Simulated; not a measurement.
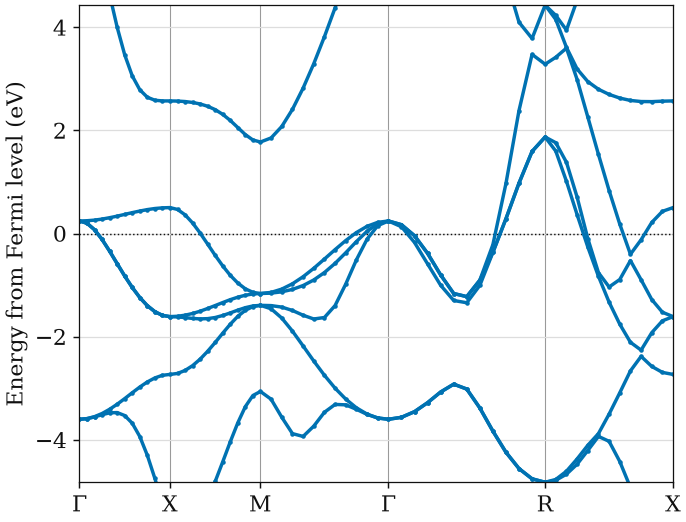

Band structure. Energies are counted from the Fermi level.

**Which Bravais lattice do the labels of the path belong to?**

A simple cubic lattice: the path Γ–X–M–Γ–R–X runs through the special points of its Brillouin zone.

The input:

```yaml
crystal:
  lattice:
    - [2.9916, 0.0, 0.0]
    - [0.0, 2.9916, 0.0]
    - [0.0, 0.0, 2.9916]
  atoms:
    - { symbol: Ru, position: [0.5, 0.5, 0.5] }
    - { symbol: Al, position: [0.0, 0.0, 0.0] }
kpoints:
  mp_grid: { grid: [9, 9, 9] }
  band_path:
    path:
      - [0.0, 0.0, 0.0]
      - [0.0, 0.5, 0.0]
      - [0.5, 0.5, 0.0]
      - [0.0, 0.0, 0.0]
      - [0.5, 0.5, 0.5]
      - [0.0, 0.5, 0.0]
    npoints: 12
scf:
  occupations: { method: fermi_dirac, width: 0.05 }
hamiltonian:
  xc: r2scan
  pseudopotentials: { kind: all_electron, lapw: { basis_error: 0.001 } }
output:
  forces: true
  stress: true
  eigenvalues: true
```

System: CsCl-type RuAl, space group Pm-3m, 2 atoms in the cell.

r2SCAN, all-electron LAPW, no spin polarisation, no spin-orbit coupling, 9×9×9 k mesh, Fermi-Dirac smearing of 0.05 eV.

**Does this material conduct, going by its bands?**

A metal: 3 bands cross the Fermi level along this path.

**On which lines of the path do bands cross the Fermi level?**

Bands cross the Fermi level on every line of the path.

**Which levels at Γ lie nearest to the Fermi level?**

At Γ the nearest levels lie 3.60 eV below and 0.24 eV above the Fermi level.

Bands are joined in order of energy, so crossings between the computed points show as kinks or gaps.

Cost: the r2SCAN band structure behind this (2 atoms in its input) needed 11 s (wall time) on one thread of AMD EPYC 7R43 (Zen 3), with a peak memory of 0.4 GiB. Command: `dft run input.yaml --threads 1 --pin off --max-ram 3072MiB --backend cpu --events-out ev --progress --plain --runs-dir out`. The host was shared, so the time is rough. The program was a development build.
